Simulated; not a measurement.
Single-point calculation, with input and output: CaF₂

- system: CaF₂ (P1, 6 atoms in the cell)
- method: DFT, PBE, dispersion d3bjatm, plane waves, PAW, no spin polarisation

The structure derives from an entry of the Crystallography Open Database. Figures and captions count atoms from 1; the log counts them from 0 in places.

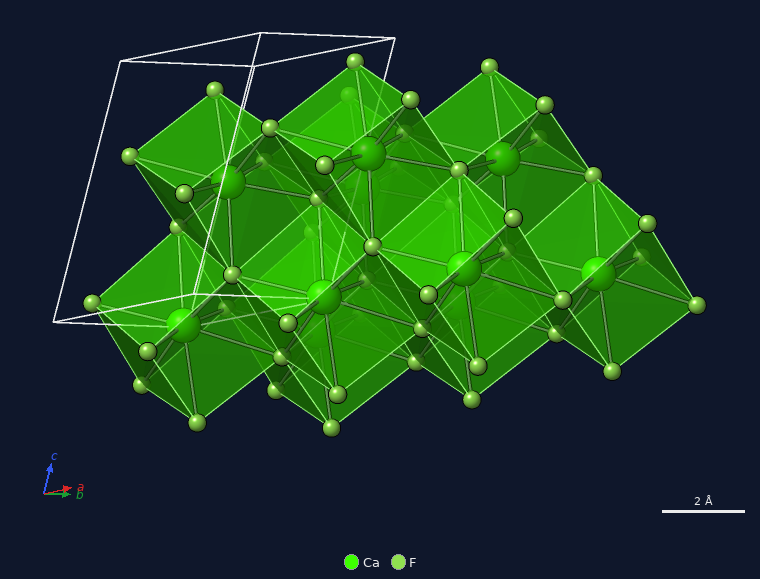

Fig. 1: The structure (polyhedral view of the cell of the calculation, set on other vectors, repeated 2 × 2 × 1, seen at an oblique angle; polyhedra are completed across the faces of the cell). An atom can appear more than once, as a periodic image.

Input file:
```yaml
crystal:
  lattice:
    - [0.0, -2.7552183349, -2.7552183349]
    - [-2.7552183349, 0.0, -2.7552183349]
    - [2.7552183349, 2.7552183349, -5.5104366698]
  atoms:
    - { symbol: Ca, position: [0.534741657, 0.4735068107, 0.4931977173] }
    - { symbol: Ca, position: [-0.034741657, 1.0264931893, 0.0068022827] }
    - { symbol: F, position: [0.1543892196, 0.1181266584, 0.6274751892] }
    - { symbol: F, position: [0.5956107804, 0.6318733416, 0.1225248108] }
    - { symbol: F, position: [0.3803890047, 0.3855168989, 0.8544737326] }
    - { symbol: F, position: [0.8696109953, 0.8644831011, 0.3955262674] }
basis:
  ecutwfc: 420
kpoints:
  mp_grid: { grid: [6, 6, 6] }
hamiltonian:
  xc: pbe
  dispersion: d3bjatm
scf:
  occupations: { method: gaussian, width: 0.05 }
output:
  forces: true
  eigenvalues: true
  stress: true
```

Run on 2 threads of Intel Xeon (Granite Rapids), 64 GiB of memory available, shared host.

Command:
```bash
dft run input.yaml --threads 2 --pin off --max-ram 5120MiB --backend cpu --events-out ev --progress --plain --runs-dir out
```

The program's output:
```
Engine: dft, x86_64-unknown-linux-gnu
Pseudopotentials: kind: paw
Pseudopotential: Ca, paw, valence charge 10, recommended cutoff 420 eV (normal), Ca.paw
Pseudopotential: F, paw, valence charge 7, recommended cutoff 420 eV (normal), F.paw
Functional definition: PBE
  parameter kappa = 0.804
  parameter beta = 0.06672455060314922
  exchange = pbe_x(kappa = kappa, mu = beta*pi^2/3)
  correlation = pbe_c(beta = beta)
Crystal: 6 atoms, lattice volume = 83.662 Å³
Basis set: ecut = 420 eV, 1701 PW (Γ), exchange–correlation on 54×54×96 points (8 copies of the dense FFT grid, shifted against one another)
Bands: 30, of which v1, the nominal top of the filled ones, is band 24 counted from 1 (23 counted from 0)
Symmetry: 1 space group operations
Space group: P1 (ITA 1), of the structure as read, at distance tolerance 4.4e-5 Å
k-points: 112 of 216 (time reversal used)
Non-local potential: Ca, projectors of the file, l = 0: 3, l = 1: 2, l = 2: 2
Non-local potential: F, projectors of the file, l = 0: 2, l = 1: 2, l = 2: 1
PAW form: soft (Blöchl's): semilocal exchange-correlation on the pseudo side does not see the compensation charge
PAW one-centre angular grid: Ca, 110 points (default); XC on 64 Gauss nodes
PAW one-centre angular grid: F, 110 points (default); XC on 64 Gauss nodes
Initial density: superposition of atomic densities (neutral atoms: chi_scale 0, normalization atom), corrected by the library's trained network
Initial wavefunctions: pseudopotential atomic-orbital guess
Functional: x = pbe(κ = 0.804, μ = 0.2195149727645171), c = pbe(β = 0.06672455060314922)
SCF iter   1: F=—  HF=-6880.247011 eV  |F-HF|=—  |Δ(HF+E_count)|=         —  Δρ=7.40e-4  dr2=2.60e-4  ethr=1.77e-3  ⟨swp⟩=8.4  Hψ=18010  notcnv=0
preconditioner: auto → Resta (q_TF=auto, 2.487 Å⁻¹)  ε∞=3.3  [insulator: Δε(μ)=6.728 eV  Ē_g=17.919 eV  σ=0.050 eV  W_gap=1.00  n_scr=28 (ndim 8)  ℏωp=26.9 eV  f_vac=0.118  D(μ)=0.00/eV (n_scr^D=0)  ε∞_Penn≈3.3]
SCF iter   2: F=—  HF=-6880.248384 eV  |F-HF|=—  |Δ(HF+E_count)|=   1.37e-3  Δρ=6.57e-4  dr2=2.44e-4  ethr=5.41e-7  ⟨swp⟩=3.2  Hψ=7897  notcnv=0  defer=2
SCF iter   3: F=—  HF=-6880.248397 eV  |F-HF|=—  |Δ(HF+E_count)|=   1.31e-5  Δρ=3.12e-4  dr2=5.71e-5  ethr=5.08e-7  ⟨swp⟩=2.0  Hψ=4099  notcnv=0
automatic band count: iteration 3 solves 29 bands in place of 30: the levels show a gap, and the empty bands left out lie too high to hold charge; the band table lists the bands solved (type scf.n_extra_bands for more)
SCF iter   4: F=—  HF=-6880.248691 eV  |F-HF|=—  |Δ(HF+E_count)|=   2.94e-4  Δρ=1.29e-4  dr2=8.09e-6  ethr=1.19e-7  ⟨swp⟩=2.0  Hψ=5075  notcnv=0
SCF iter   5: F=—  HF=-6880.248735 eV  |F-HF|=—  |Δ(HF+E_count)|=   4.41e-5  Δρ=8.97e-5  dr2=5.72e-6  ethr=1.69e-8  ⟨swp⟩=2.0  Hψ=5268  notcnv=0
SCF iter   6: F=—  HF=-6880.248734 eV  |F-HF|=—  |Δ(HF+E_count)|=   8.26e-7  Δρ=4.77e-5  dr2=1.81e-6  ethr=1.19e-8  ⟨swp⟩=2.3  Hψ=4389  notcnv=0
SCF iter   7: F=-6880.248734 eV  HF=-6880.248734 eV  |F-HF|=1.04e-8  |Δ(HF+E_count)|=   2.90e-7  Δρ=6.38e-6  dr2=4.75e-8  ethr=2.08e-10  ⟨swp⟩=5.8  Hψ=14637  notcnv=0
SCF 1 converged in 7 iterations: F = -6880.248734 eV  dr2 = 4.75e-8
  greatest PAW one-centre occupation: 0.995 electrons in one spin orbital (limit 2), on the Ca atom at site 0 (counted from 0), in its partial waves of l = 0
```

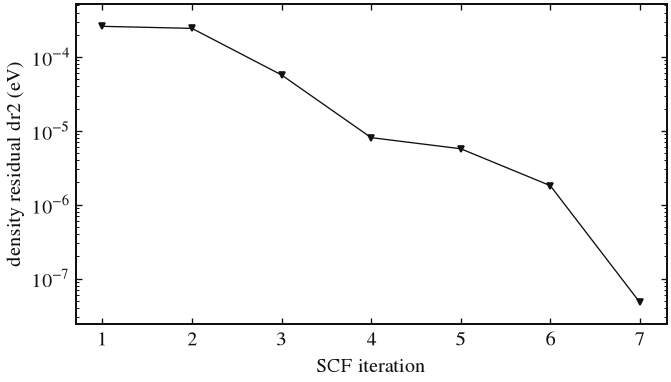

Fig. 2: Convergence of the self-consistent field: density residual dr2 against the SCF iteration. The residual falls at every step.

```
SCF converged after 7 iterations
Free energy (F): -6880.248734 eV
Harris-Foulkes:  -6880.248734 eV  (|F-HF|=1.04e-8)
Internal energy: -6880.248734 eV  (E = F + TS)
E sigma→0 (E₀):  -6880.248734 eV
Fermi energy:    6.697254 eV
--- Per-component energies (eV) ---
  E_band       = -384.938261
  E_kinetic    = 1386.575729
  E_local      = -3631.015707  (includes V_loc(G=0)·N_el)
  E_nonlocal   = 420.097102
  E_hartree    = 1294.782026
  E_xc         = -597.714599
  E_vxc        = -756.686515  (∫ρ·V_xc dr)
  E_paw        = -2518.956249  (= ΣΔE_a)
  E_vpaw       = -393.476614  (= ΣTr[D̂ρ^β])
  E_aug_tail   = 0.008266  (compensation charges beyond the density's cutoff)
  E_ewald      = -3233.158248
  E_disp       = -0.867054  (pairwise vdW)
  E_smearing   = -0.000000  (= −TS)
  E_closure    = -0.000000  (closes the sum)
  Σ components = -6880.248734   (vs F -6880.248734, Δ=0.00e0)
--- Forces (eV/Å), atoms counted from 1 ---
  atom   1  Ca     0.16263043     0.75788181    -0.54397521
  atom   2  Ca    -0.23961579    -0.73384031     0.56355145
  atom   3  F     -0.05527310     0.25803500     0.34711798
  atom   4  F     -0.02088189    -0.11388740    -0.32663818
  atom   5  F      0.51793622     0.57324909    -0.49401584
  atom   6  F     -0.36479529    -0.74143246     0.45395291
  max |Σ_I F_I| component: 6.90e-6 eV/Å
--- Stress (GPa, compression-positive) ---
       -0.888963      -0.425547       0.867547
       -0.425548      -1.089063      -0.398038
        0.867547      -0.398038      -0.707823
  P = ⅓ Tr σ = -0.8953 GPa (-8.953 kbar)
--- Band table (eV; the first three rows and the last of 112) ---
  k-point 0: bands = ["-33.4138", "-32.7424", "-17.2079", "-16.6460", "-16.5725", "-15.7154", "-14.3883", "-14.3634", "-14.1880", "-13.7187", "-13.7147", "-13.3951", "0.9121", "0.9409", "0.9796", "1.4925", "1.5456", "1.8245", "2.0060", "2.2847", "2.3247", "2.9314", "3.0907", "3.1492", "10.0657", "11.8696", "11.9375", "12.4845", "12.5389"]
  k-point 1: bands = ["-33.4137", "-32.7425", "-17.2119", "-16.6745", "-16.5364", "-15.7182", "-14.3885", "-14.3633", "-14.1729", "-13.7187", "-13.7149", "-13.4127", "0.9526", "0.9618", "1.0036", "1.4609", "1.5176", "1.8322", "1.9967", "2.3035", "2.3464", "2.8635", "3.0790", "3.1357", "10.2352", "11.8706", "11.9323", "12.3957", "12.5427"]
  k-point 2: bands = ["-33.4136", "-32.7426", "-17.2193", "-16.7104", "-16.4846", "-15.7256", "-14.3887", "-14.3630", "-14.1399", "-13.7187", "-13.7152", "-13.4507", "1.0016", "1.0393", "1.0773", "1.3883", "1.4581", "1.7853", "2.0447", "2.3367", "2.3894", "2.7108", "3.0529", "3.1065", "10.6556", "11.8662", "11.9162", "12.1726", "12.5482"]
  k-point 111: bands = ["-33.3961", "-32.7213", "-17.3078", "-16.9788", "-16.4861", "-16.0818", "-14.4075", "-14.2728", "-13.9690", "-13.7573", "-13.6104", "-13.1733", "0.7520", "1.0708", "1.1501", "1.2081", "1.6139", "1.7676", "2.1511", "2.3544", "2.4408", "2.9290", "3.1279", "3.2042", "11.0456", "11.9005", "12.3615", "12.4908", "12.7765"]
```

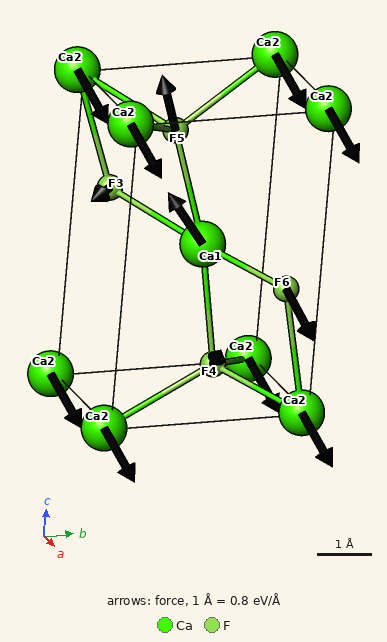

Fig. 3: Forces on the atoms as black arrows (ball-and-stick view of the cell of the calculation, set on other vectors, seen slightly off an axis; atoms are numbered from 1 in the order of the input). The largest act on Ca2 (0.96 eV/Å); Ca1 (0.95 eV/Å); F6 (0.94 eV/Å); F5 (0.92 eV/Å), among others. The geometry is not a stationary point of this energy.

Summary:

```csv
quantity,value
outcome,converged
space group (tolerance 0.01 Å),P1 (1)
electrons treated,48
free energy,−6880.2487 eV
Fermi energy,6.697 eV
gap on the k-point mesh,6.74 eV
pressure,−0.90 GPa
largest force (length of the vector),0.956 eV/Å
wall time,5.1 s (CPU time 10 s)
peak memory,0.52 GiB
```

Settings chosen away from the usual ones: hamiltonian.dispersion set to d3bjatm.
